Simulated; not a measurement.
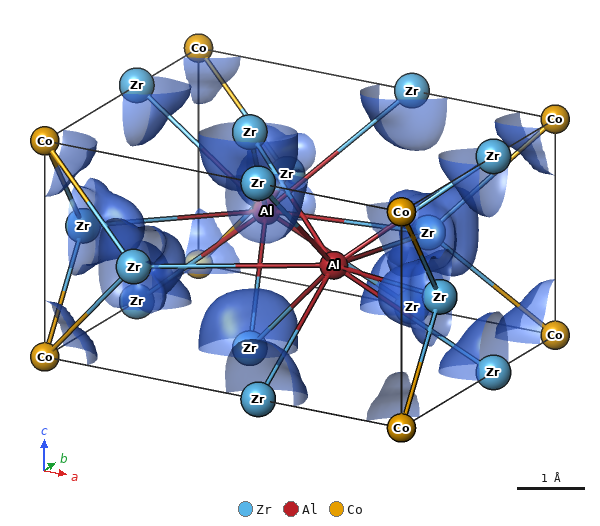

The picture shows: Zr6Al2Co. Density of the Kohn–Sham states from −1.2 to 0.0 eV about the Fermi level (the filled states just under the Fermi level), scaled to one electron a cell: blue surface at 0.01 1/Å³, in the conventional cell seen slightly off an axis.

Space group P-62m; computed without spin polarisation. The cell comes from a database of computed structures, not from a measurement.

Method: DFT PBE, scalar-relativistic, plane waves, PAW.

In a PAW calculation such maps are meaningful between the atoms, not at the nuclei.

```
CELL_PARAMETERS angstrom
7.92696 0.00000 0.00000
-3.96348 6.86495 0.00000
0.00000 0.00000 3.32844
ATOMIC_POSITIONS crystal
Zr 0.59836 0.00000 0.00000
Zr 0.40164 0.40164 0.00000
Zr 0.00000 0.59836 0.00000
Zr 0.24884 0.00000 0.50000
Zr 0.75117 0.75116 0.50000
Zr 0.00000 0.24884 0.50000
Al 0.66667 0.33333 0.50000
Al 0.33333 0.66667 0.50000
Co 0.00000 0.00000 0.00000
```

Question: Which atoms and orbitals make up these states?

Answer: Projected on a minimal set of atomic orbitals (Löwdin), they are Zr 4d (70 %), Al 3p (10 %) and Co 3d (10 %).
In space (atomic cells sized by Bader volumes) the density divides as Zr about 70 %, Al about 15 % and Co about 15 %.

Time and hardware: of two timed runs behind this (inputs of 9 atoms), the shorter needed 75 s of wall time and the longer 82 s, on 2 threads of Arm Neoverse N1. Launch command: `dft run input.yaml --threads 2 --pin off --max-ram 4096MiB --backend cpu --events-out ev --progress --plain --runs-dir out`. The hosts were shared, and the program was a development build.
